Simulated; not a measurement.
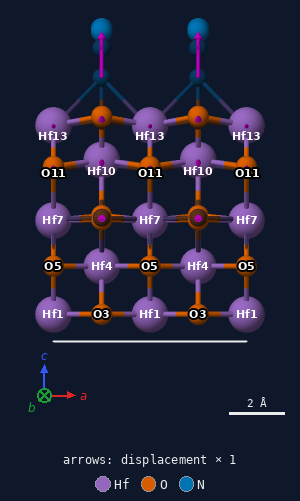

A constrained relaxation of a slab of composition Hf$_{5}$N$_{2}$O$_{10}$ (cut from the Fm-3m phase). The starting structure is drawn faded, the final one solid; purple arrows show the displacements, at their true length.

The picture is a ball-and-stick view of the 2 × 1 repeat of the cell, outlined in the plane, without the vacuum (origin shifted), seen along the b axis.

Case: N2 put at a top O site. The slab is the (1 1 0) face of HfO2 with N2 on it. 6 atoms are held fixed.

These are results of DFT PBEsol, scalar-relativistic, plane waves, PAW, not measurements.

The input:
```yaml
crystal:
  lattice:
    - [3.5665804214, 0.0, 0.0]
    - [0.0, 5.0439064032, 0.0]
    - [0.0, 0.0, 27.2331608428]
  atoms:
    - { symbol: Hf, position: [0.5, 0.5, 0.31211948] }
    - { symbol: O, position: [0.0, 0.75, 0.31211948] }
    - { symbol: O, position: [0.0, 0.25, 0.31211948] }
    - { symbol: Hf, position: [0.0, 0.0, 0.3776017874] }
    - { symbol: O, position: [0.5, 0.25, 0.3776017874] }
    - { symbol: O, position: [0.5, 0.75, 0.3776017874] }
    - { symbol: Hf, position: [0.5, 0.5, 0.4408553992] }
    - { symbol: O, position: [0.0, 0.7495465127, 0.4433327952] }
    - { symbol: O, position: [0.0, 0.2504534873, 0.4433327952] }
    - { symbol: Hf, position: [0.0, 0.0, 0.5153065649] }
    - { symbol: O, position: [0.5, 0.2474829724, 0.5084740729] }
    - { symbol: O, position: [0.5, 0.7525170276, 0.5084740729] }
    - { symbol: Hf, position: [0.5, 0.5, 0.5657014906] }
    - { symbol: O, position: [0.0, 0.7402519562, 0.5752137628] }
    - { symbol: O, position: [0.0, 0.2597480438, 0.5752137628] }
    - { symbol: "N", position: [0.0, 0.7402519562, 0.6332312661] }
    - { symbol: "N", position: [0.0, 0.7402519562, 0.6736231988] }
basis:
  ecutwfc: 420
kpoints:
  mp_grid: { grid: [8, 5, 1] }
hamiltonian:
  xc: pbesol
scf:
  occupations: { method: gaussian, width: 0.05 }
output:
  forces: true
  eigenvalues: true
  write_density: true
  write_potential: true
  elf: true
  volumetric_format: npy
relax:
  adjacent_minimum: "off"
  f_tol: 0.03
  max_steps: 70
  constraints: [{ sites: [0, 1, 2, 3, 4, 5] }]
efield:
  axis: 3
  dipole_correction: true
  ramp_width: 0.04
```

Launched with:
```bash
dft run input.yaml --threads 2 --pin off --max-ram 5120MiB --backend cpu --events-out ev --progress --plain --runs-dir out
```

What did the optimiser do to the structure, and how much energy did it gain?

The energy falls by 5.197 eV per cell of the calculation in 30 accepted moves (34 points after the start). The largest force component left free by the constraints goes from 12 to 0.028 eV/Å. The line search rejected the trial steps at points 12, 21, 24 of the run, counted from 0. 1 step only repeated the SCF at the same geometry. N16 moves most: 1.74 Å at 9° to the normal (+c side). By element the largest moves are N 1.74 Å, O 0.50 Å, Hf 0.46 Å. The cell doesn't change. Some distances before and after: O14–N16 1.580 → 3.274 Å, Hf13–N16 2.834 → 4.359 Å, O9–Hf10 2.332 → 2.935 Å, Hf7–O11 2.239 → 2.679 Å. Near contacts open, among them: Hf13–N16 (2.83 → 4.36 Å), O14–N16 (1.58 → 3.27 Å). Bond angles that change, for instance: Hf4–O8–Hf10 112.0° → 135.3°, Hf7–O12–Hf13 106.1° → 119.7°, Hf7–O9–Hf7 109.5° → 120.6°.

Limits of the set-up: the periodic images lie only 3.6 Å apart, so the values are limited by the cell's size.

Run time: the PBEsol relaxation behind this (17 atoms in its input) took 46 min of wall time on 2 threads of Arm Neoverse V1, with a peak memory of 1.5 GiB. The host was shared, so the time is rough. The program was a development build.
